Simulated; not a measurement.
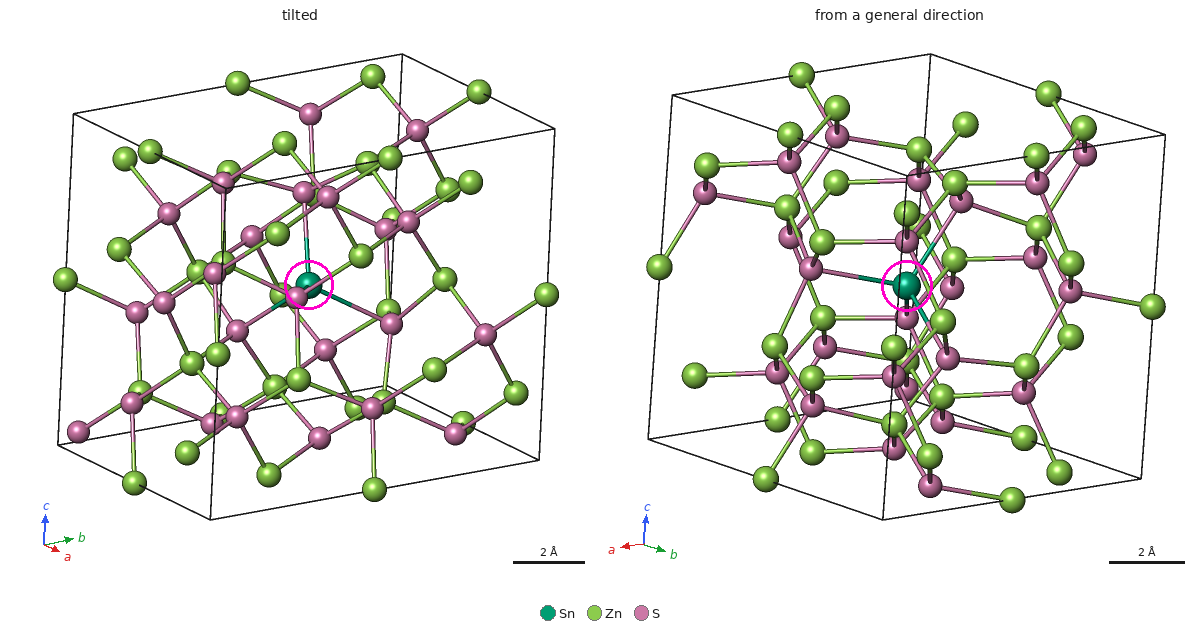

Ball-and-stick drawing of the structure, looking slightly off an axis and from a general direction. The parallelepiped is the supercell. The host is ZnS, in a cell of 48 sites, and the cell is neutral. A ring marks the defect's site.

**What defect is present?**

Tin on a zinc site (a substitutional impurity). It is bonded to four S in a tetrahedral arrangement at about 2.7 Å.

The atoms were relaxed in the host's cell with DFT PBE, scalar-relativistic, plane waves, PAW.

Run time: a run of the PBE relaxation behind this (48 atoms in its input) took 3.7 min of wall time on 4 threads of Arm Neoverse V1, with a peak memory of 2.6 GiB. The machine was shared with other jobs. The program was a development build.
